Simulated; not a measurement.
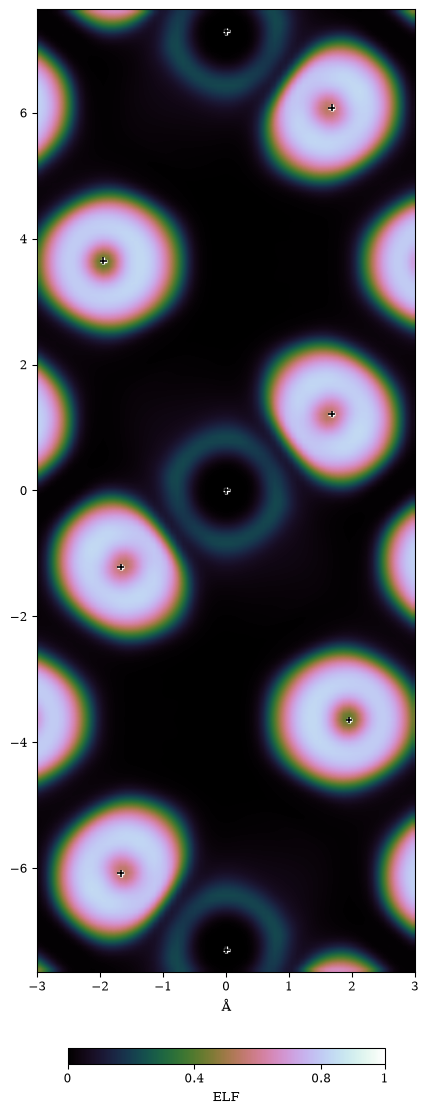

The ELF on a plane through atoms (crosses mark nuclei in the plane).

The calculation used Kohn-Sham DFT of a periodic cell, r2SCAN, built-in PAW.

Candidates:
A. InF3, a = 5.30 Å, b = 5.30 Å, c = 14.59 Å, α = 90.00°, β = 90.00°, γ = 120.00°. Space group R-3c; a structure from a database of computed crystals, not necessarily the ambient phase.
B. Si, a = 9.43 Å, b = 9.43 Å, c = 5.67 Å, α = 90.00°, β = 90.00°, γ = 120.00°. Space group R-3; a structure from a database of computed crystals, not necessarily the ambient phase.

> Which system is this?

Candidate A: InF3 on the (100) plane of the conventional cell, which holds In and F. In–F (2.08 Å): the ELF peaks at about 0.80 in the valence shell of F, 0.6 Å from its nucleus, and drops to about 0.10 between the two atoms: no localised pair shows between them.

Time and hardware: of two timed runs behind this (r2SCAN cell relaxation; inputs of 8 atoms), the shorter took 19 s of wall time and the longer 36 s, on 4 threads of Arm Neoverse V1 or Arm Neoverse V2. The hosts were shared with other jobs. The program was a development build.
